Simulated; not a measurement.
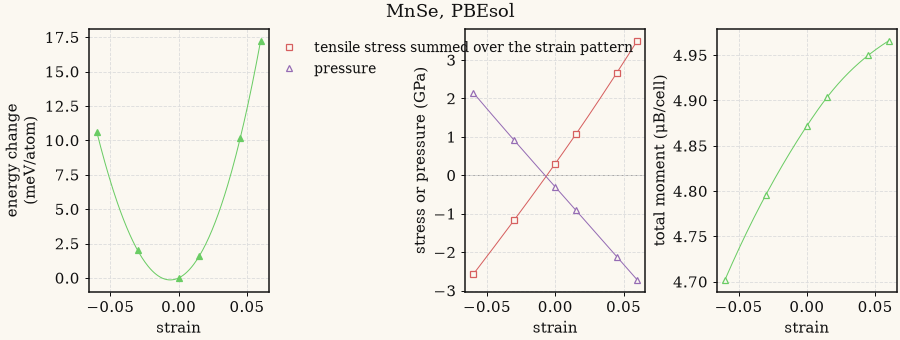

The plot gives the computed energy change, tensile stress summed over the strain pattern, pressure and total moment against strain for MnSe, space group F-43m (No. 216).

Cell as given: a = 4.115 Å, b = 4.115 Å, c = 4.115 Å, α = 60.00°, β = 60.00°, γ = 60.00°; 2 atoms.

Computed with an electronic-structure code: homogeneous strain of a crystal along one Voigt pattern with engineering shear, fractional coordinates fixed, by plane-wave density functional theory with PAW datasets, free energies less that of the undisturbed cell, pressure positive in compression; scalar-relativistic. Level: PBEsol, collinear spin.

```tsv
setting	value
wave cutoff	420 eV
k mesh	14×14×14
occupations	Gaussian
smearing width	0.15 eV
k shift	(0, 0, 0) (mesh steps)
start	as given
strain pattern	(0, 0, 1, 0, 0, 0) (xx yy zz yz xz xy with engineering shear)
```

The numbers behind the figure:

| strain | energy change (meV/atom) | tensile stress summed over the strain pattern (GPa) | pressure (GPa) | total moment (μB/cell) |
| --- | --- | --- | --- | --- |
| −0.060 | 10.64 | −2.574 | 2.147 | 4.702 |
| −0.030 | 2.00 | −1.161 | 0.907 | 4.796 |
| 0.000 | 0.00 | 0.305 | −0.305 | 4.872 |
| 0.015 | 1.58 | 1.065 | −0.907 | 4.904 |
| 0.045 | 10.14 | 2.665 | −2.117 | 4.950 |
| 0.060 | 17.25 | 3.503 | −2.723 | 4.966 |

Limits of the calculation: reference crystal is not relaxed; state may not be the lowest.

Timing: 6 of the runs behind this (PBEsol single point; inputs of 2 atoms) needed 31 to 83 s of wall time each (median 74 s), on one thread of Arm Neoverse V1. Launch command: `dft run input.yaml --threads 1 --pin off --max-ram 2560MiB --backend cpu --events-out ev --progress --plain --runs-dir out`. The hosts were shared, so the times are rough. The program was a development build.
